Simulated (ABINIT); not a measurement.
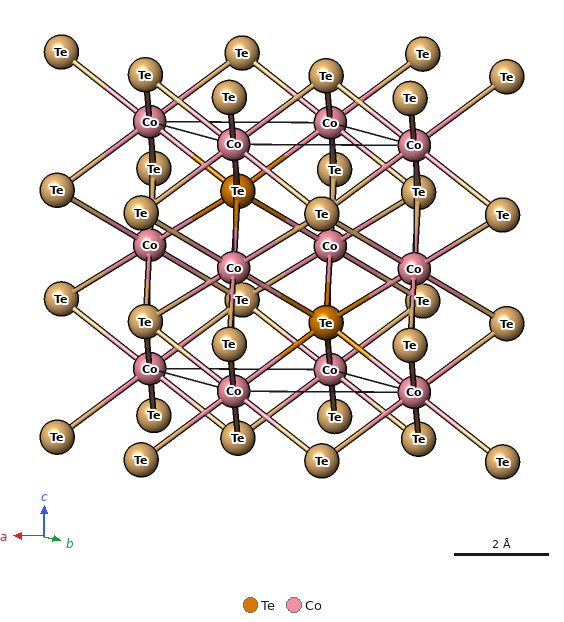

*The structure (ball-and-stick view of the cell of the calculation, seen at an oblique angle; neighbours outside the cell are drawn fainter).*

**CoTe: fields calculation (part 1 of 2)**

CoTe (P6₃/mmc, 4 atoms in the cell), computed with Kohn-Sham DFT of a periodic cell, SOGGA, DFT+U, JTH PAW PBE v2.0, no spin polarisation (ABINIT 10.8.3).

The structure derives from an entry of the Crystallography Open Database.

**Input**
```
pp_dirpath "./"
pseudos "Te.GGA_PBE-JTH.xml, Co.GGA_PBE-JTH.xml"

acell 7.3434757203 7.3434757203 10.128932028
rprim
     1.0000000000     0.0000000000     0.0000000000
    -0.5000000000     0.8660254038     0.0000000000
     0.0000000000     0.0000000000     1.0000000000
ntypat 2
znucl 52 27
natom 4
typat 1 1 2 2
xred
     0.6666666667     0.3333333333     0.7500000000
     0.3333333333     0.6666666667     0.2500000000
     0.0000000000     0.0000000000     0.5000000000
     0.0000000000     0.0000000000     0.0000000000

ecut 15.0
pawecutdg 30.0

kptopt 2
ngkpt 8 8 5
nshiftk 1
shiftk 0.0 0.0 0.0

ixc -150130

nband 28
occopt 4
tsmear 0.1 eV

usepawu 1
lpawu -1 2
upawu 0.0 5.0 eV
jpawu 0.0 0.7 eV
usedmatpu 30
dmatpawu
    0.77718  -0.14761   0.28062   0.08635  -0.24846
   -0.14761   0.89820   0.18000   0.02137  -0.19174
    0.28062   0.18000   0.63797  -0.16125   0.27313
    0.08635   0.02137  -0.16125   0.64706  -0.14574
   -0.24846  -0.19174   0.27313  -0.14574   0.53959

    0.77666  -0.15405  -0.10639   0.05355  -0.29553
   -0.15405   0.77239  -0.30212  -0.10273  -0.22152
   -0.10639  -0.30212   0.51818  -0.23775  -0.17408
    0.05355  -0.10273  -0.23775   0.82641   0.05053
   -0.29553  -0.22152  -0.17408   0.05053   0.60636

nsym 1

nstep 100
tolvrs 1.0e-7
nline 8
nnsclo 2

iomode 3
prtwf 0
prteig 0
prtebands 0
enunit 2
prtden 1
prtvha 1
prtvclmb 1
prtpot 1
```

Hardware: 1 thread of AMD EPYC (Zen 5), 64 GiB of memory available, shared host.

Launch command:
```bash
abinit run.abi > log 2>&1
```

**What the program printed**
```
.Version 10.8.3 of ABINIT
 Symmetries : space group P1 (#  1); Bravais aP (primitive triclinic)
================================================================================
 Values of the parameters that define the memory need of the present run
     intxc =       0    ionmov =       0      iscf =      17    lmnmax =      18
     lnmax =       6     mgfft =      36  mpssoang =       3    mqgrid =    3001
     natom =       4  nloc_mem =       2    nspden =       1   nspinor =       1
    nsppol =       1      nsym =       1    n1xccc =       1    ntypat =       2
    occopt =       4   xclevel =       2
       mpw =        1332          nfft =       26244          nkpt =         162
 PAW method is used; the additional fine FFT grid is defined by:
   mgfftf=        50    nfftf =     80000
================================================================================
================================================================================

--------------------------------------------------------------------------------
------------- Echo of variables that govern the present computation ------------
--------------------------------------------------------------------------------
 -outvars: echo values of preprocessed input variables --------
            acell      7.3434757203E+00  7.3434757203E+00  1.0128932028E+01 Bohr
              amu      1.27600000E+02  5.89332000E+01
         dmatpawu        0.77718   -0.14761    0.28062    0.08635   -0.24846
                        -0.14761    0.89820    0.18000    0.02137   -0.19174
                         0.28062    0.18000    0.63797   -0.16125    0.27313
                         0.08635    0.02137   -0.16125    0.64706   -0.14574
                        -0.24846   -0.19174    0.27313   -0.14574    0.53959
                         0.77666   -0.15405   -0.10639    0.05355   -0.29553
                        -0.15405    0.77239   -0.30212   -0.10273   -0.22152
                        -0.10639   -0.30212    0.51818   -0.23775   -0.17408
                         0.05355   -0.10273   -0.23775    0.82641    0.05053
                        -0.29553   -0.22152   -0.17408    0.05053    0.60636
             ecut      1.50000000E+01 Hartree
           enunit           2
                       outvar_i_n : Printing only first  50 k-points.
              ixc     -150130
            jpawu      0.00000000E+00  2.57245255E-02 Hartree
                       outvar_i_n : Printing only first  50 k-points.
           kptopt           2
         kptrlatt        8    0    0      0    8    0      0    0    5
          kptrlen      5.06446601E+01
            lpawu          -1       2
            natom           4
            nband          28
            ngfft          27      27      36
          ngfftdg          40      40      50
             nkpt         162
            nline           8
           nnsclo           2
            nstep         100
             nsym           1
           ntypat           2
                       prtocc : prtvol=0, do not print more k-points.
           occopt           4
        pawecutdg      3.00000000E+01 Hartree
         pawxcdev           0
        prtebands           0
           prteig           0
           prtpot           1
         prtvclmb           1
           prtvha           1
            prtwf           0
            rprim      1.0000000000E+00  0.0000000000E+00  0.0000000000E+00
                      -5.0000000000E-01  8.6602540380E-01  0.0000000000E+00
                       0.0000000000E+00  0.0000000000E+00  1.0000000000E+00
          spgroup           1
           tolvrs      1.00000000E-07
           tsmear      3.67493222E-03 Hartree
            typat      1  1  2  2
            upawu      0.00000000E+00  1.83746611E-01 Hartree
        usedmatpu          30
          usepawu           1
           useylm           1
                       outvars : Printing only first  50 k-points.
           xangst      1.9429999989E+00  1.1217915722E+00  4.0199999973E+00
                      -1.9430007394E-10  2.2435831447E+00  1.3399999991E+00
                       0.0000000000E+00  0.0000000000E+00  2.6799999982E+00
                       0.0000000000E+00  0.0000000000E+00  0.0000000000E+00
            xcart      3.6717378605E+00  2.1198788418E+00  7.5966990210E+00
                      -3.6717392599E-10  4.2397576842E+00  2.5322330070E+00
                       0.0000000000E+00  0.0000000000E+00  5.0644660140E+00
                       0.0000000000E+00  0.0000000000E+00  0.0000000000E+00
             xred      6.6666666670E-01  3.3333333330E-01  7.5000000000E-01
                       3.3333333330E-01  6.6666666670E-01  2.5000000000E-01
                       0.0000000000E+00  0.0000000000E+00  5.0000000000E-01
                       0.0000000000E+00  0.0000000000E+00  0.0000000000E+00
            znucl       52.00000   27.00000

================================================================================

 chkinp: Checking input parameters for consistency.

================================================================================
== DATASET  1 ==================================================================

--- !DatasetInfo
iteration_state: {dtset: 1, }
dimensions: {natom: 4, nkpt: 162, mband: 28, nsppol: 1, nspinor: 1, nspden: 1, mpw: 1332, }
cutoff_energies: {ecut:  15.0, pawecutdg:  30.0, }
electrons: {nelect:   4.60000000E+01, charge:   0.00000000E+00, occopt:   4.00000000E+00, tsmear:   3.67493222E-03, }
meta: {optdriver: 0, ionmov: 0, optcell: 0, iscf: 17, paral_kgb: 0, }
...

 Real(R)+Recip(G) space primitive vectors, cartesian coordinates (Bohr,Bohr^-1):
 R(1)=  7.3434757  0.0000000  0.0000000  G(1)=  0.1361753  0.0786208  0.0000000
 R(2)= -3.6717379  6.3596365  0.0000000  G(2)=  0.0000000  0.1572417  0.0000000
 R(3)=  0.0000000  0.0000000 10.1289320  G(3)=  0.0000000  0.0000000  0.0987271
 Unit cell volume ucvol=  4.7303973E+02 bohr^3
 Angles (23,13,12)=  9.00000000E+01  9.00000000E+01  1.20000000E+02 degrees

 Coarse grid specifications (used for wave-functions):

 getcut: wavevector=  0.0000  0.0000  0.0000  ngfft=  27  27  36
         ecut(hartree)=     15.000   => boxcut(ratio)=   2.03277

 Fine grid specifications (used for densities):

 getcut: wavevector=  0.0000  0.0000  0.0000  ngfft=  40  40  50
         ecut(hartree)=     30.000   => boxcut(ratio)=   2.00208

--- Pseudopotential description ------------------------------------------------
- pspini: atom type   1  psp file is ./Te.GGA_PBE-JTH.xml
 Pseudopotential format is: paw10
 basis_size (lnmax)=  4 (lmn_size=  8), orbitals=   0   0   1   1
 Spheres core radius: rc_sph= 2.31107438
 Shapefunction is SIN type: shapef(r)=[sin(pi*r/rshp)/(pi*r/rshp)]**2
 Radius for shape functions =  2.10488624
 Compensation charge density is not taken into account in XC energy/potential

- pspini: atom type   2  psp file is ./Co.GGA_PBE-JTH.xml
 Pseudopotential format is: paw10
 basis_size (lnmax)=  6 (lmn_size= 18), orbitals=   0   0   1   1   2   2
 Spheres core radius: rc_sph= 2.10903434
 Shapefunction is SIN type: shapef(r)=[sin(pi*r/rshp)/(pi*r/rshp)]**2
 Radius for shape functions =  1.60384542
 Compensation charge density is not taken into account in XC energy/potential

   1.15262194E+04                                ecore*ucvol(ha*bohr**3)
--------------------------------------------------------------------------------

 ******************************************
 DFT+U Method used: FLL
 ******************************************

================================================================================

--- !BeginCycle
iteration_state: {dtset: 1, }
solver: {iscf: 17, nstep: 100, nline: 8, wfoptalg: 10, }
tolerances: {tolvrs: 1.00E-07, }
...
```

The ABINIT run behind this (4 atoms in its input) took 17 min of wall time on one thread of AMD EPYC 9R45 (Zen 5). The machine was shared with other jobs.
